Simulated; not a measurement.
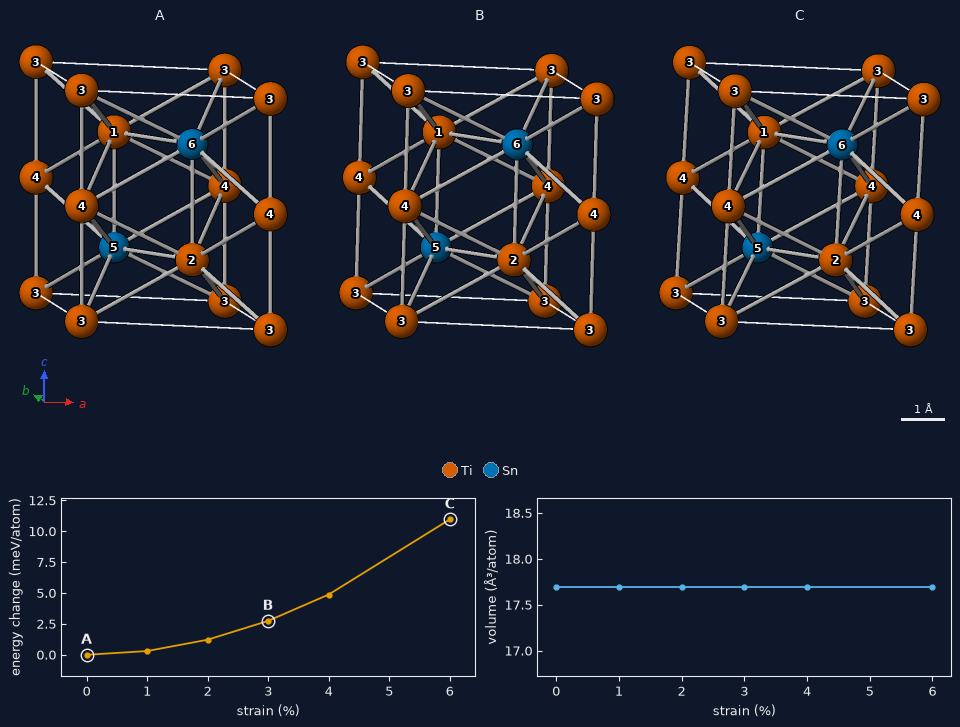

Members of a series of calculations on a crystal of Ti₂Sn (set up in P6_3/mmc), marked on the first curve. Style: ball-and-stick. Shown: the cell of the calculation, slightly off an axis.

Computed with DFT PBEsol, scalar-relativistic, plane waves, PAW. Settings: plane-wave cutoff 420 eV; k-point mesh 12 × 12 × 6; occupations gaussian; smearing width 0.1 eV; no spin polarisation.

### Describe the series.

Shear of c along a, cell held, atoms relaxed. A (strain 0.0 %): energy change 0.0 meV/atom, volume 17.69 Å³ per atom. B (strain 3.0 %): energy change 2.7 meV/atom, volume 17.69 Å³ per atom. C (strain 6.0 %): energy change 11.0 meV/atom, volume 17.69 Å³ per atom. The rest compares A with C. The drawn cell changes at constant volume: a = b unchanged at 4.693 Å, c 5.565 → 5.575 Å (+0.2 %), α 90.0° → 91.7°, β 90.0° → 86.6°. Some distances before and after: Sn–Ti 3.046 → 2.984 to 3.112 Å, Ti–Ti 3.046 → 2.980 to 3.109 Å, Sn–Ti 2.783 → 2.788 Å.

Wall-clock times with 6 atoms in the input, where recorded: PBEsol single point, 19 s; PBEsol relaxation (5 runs), 2.1 to 5.5 min each. They ran on one thread of Arm Neoverse V1. Each time covers all that its run computed. The hosts were shared, so the times are rough. The program was a development build.
